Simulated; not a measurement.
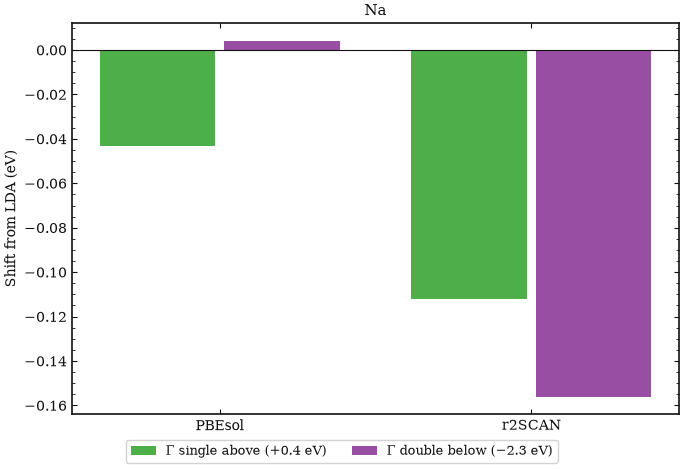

Levels near the Fermi level of Na, space group P6_3/mmc, 4 atoms in the cell (a = 3.700 Å, c = 12.537 Å (hexagonal axes)), a metal, by three methods on one cell, as shifts from LDA. Each level is counted from the Fermi level of its run and named by k point, degeneracy (spin aside) and side; the legend gives its LDA energy.

Question: Which method departs most from LDA, and how?

Answer: r2SCAN: it moves Γ single above by −0.11 eV and Γ double below by −0.16 eV. At these levels the other method stays within 0.04 eV of LDA.

| method | Γ single above (eV) | Γ double below (eV) |
| --- | --- | --- |
| LDA | 0.44 | −2.28 |
| PBEsol | 0.40 | −2.28 |
| r2SCAN | 0.33 | −2.44 |

Settings. LDA: all-electron LAPW, 8×8×3 k mesh, Fermi-Dirac smearing of 0.05 eV. PBEsol: all-electron LAPW, 8×8×3 k mesh, Fermi-Dirac smearing of 0.05 eV. r2SCAN: all-electron LAPW, 8×8×3 k mesh, Fermi-Dirac smearing of 0.05 eV. No run carries moments or holds spin-orbit coupling.

The k mesh is thin for a metal, so its Fermi level is uncertain. This isn't the form of Na at room conditions, which is bcc. The Fermi levels are those of this mesh and smearing.

Wall-clock times with 4 atoms in the input: PBEsol single point, 1.8 s on 2 threads of Arm Neoverse V1; LDA band structure, 2.6 s on 2 threads of Arm Neoverse V2; r2SCAN band structure, 3 s on 2 threads of Arm Neoverse V2. The times give a sense of scale, and aren't a controlled comparison. The hosts were shared, so the times are rough. The program was a development build.
